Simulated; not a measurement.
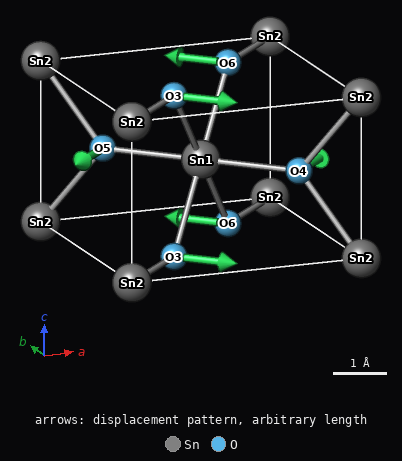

The lowest optical mode of a crystal of SnO$_{2}$, space group Pnnm (No. 58), at the zone centre. The green arrows give the relative displacements of the atoms. Style: ball-and-stick. Shown: the cell of the calculation, slightly off an axis.

Method: DFT LDA, scalar-relativistic, plane waves, PAW. Settings: plane-wave cutoff 420 eV; k-point mesh 6 × 6 × 8; occupations gaussian; smearing width 0.05 eV; no spin polarisation.

Frequencies are those without the non-analytic (LO–TO) term.

Question: Is this crystal at a minimum with respect to the drawn distortion?

Answer: Yes: this softest mode has a real frequency, and so have all others here. That speaks for this wave vector alone: the rest of the zone isn't judged here. This is the A_g mode at 103 cm⁻¹, the lowest optical level, Raman-active by symmetry. The Sn atoms stay at rest; atoms of one kind move against one another, with no net shift of their sublattice; the O–Sn bond lengths don't change to first order, so for these it is a bending, tilting or sliding motion.

Run time: a run of the LDA phonon calculation behind this took 2.6 min of wall time on 2 threads of Intel Xeon at 2.5 GHz (Skylake/Cascade Lake), with a peak memory of 0.59 GiB. The host was shared, and the program was a development build.
